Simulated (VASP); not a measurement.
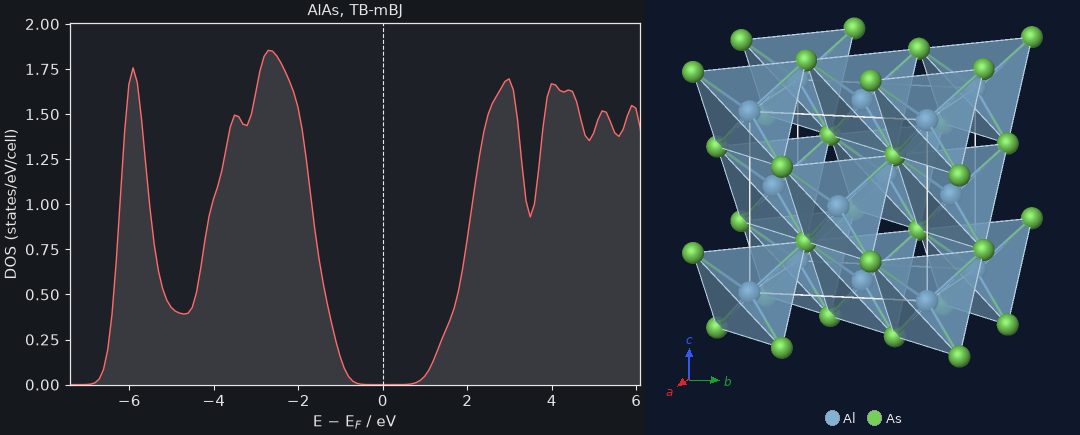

Density of states, beside the structure. Energies are counted from the Fermi level, put mid-gap where there is a gap. The DOS curve is built from the levels of the k mesh with Gaussians 0.55 eV wide, which also blur the band edges; ripples of that width can come from the mesh.

Calculation on zincblende AlAs, space group F-43m (No. 216), 2 atoms in the primitive cell; cubic a = 5.682 Å.

Computed with VASP 6.6.1: TB-mBJ, VASP PAW PBE potentials, release 64 (Al, As), no spin polarisation, no spin-orbit coupling, 8×8×8 k mesh, 520 eV cutoff, Gaussian smearing of 0.03 eV.

### Metal or insulator, going by the density of states?

There is a gap; over the k points computed it is 2.18 eV (indirect; the smallest direct gap on the k mesh is 2.87 eV).

The PAW data sets were made with another functional. Spin-orbit coupling is left out, which matters for As. This is a model potential built to give gaps, with no total energy. The cell was derived from a database entry in an earlier step, so it needn't be the measured one.

Time and hardware: the TB-mBJ band structure behind this (2 atoms in its input) took 75 s of wall time on one MPI rank of Intel Xeon 6975P-C (Granite Rapids). Launch command: `mpirun -np 1 vasp_std > vasp.out`. The host was shared with other jobs.
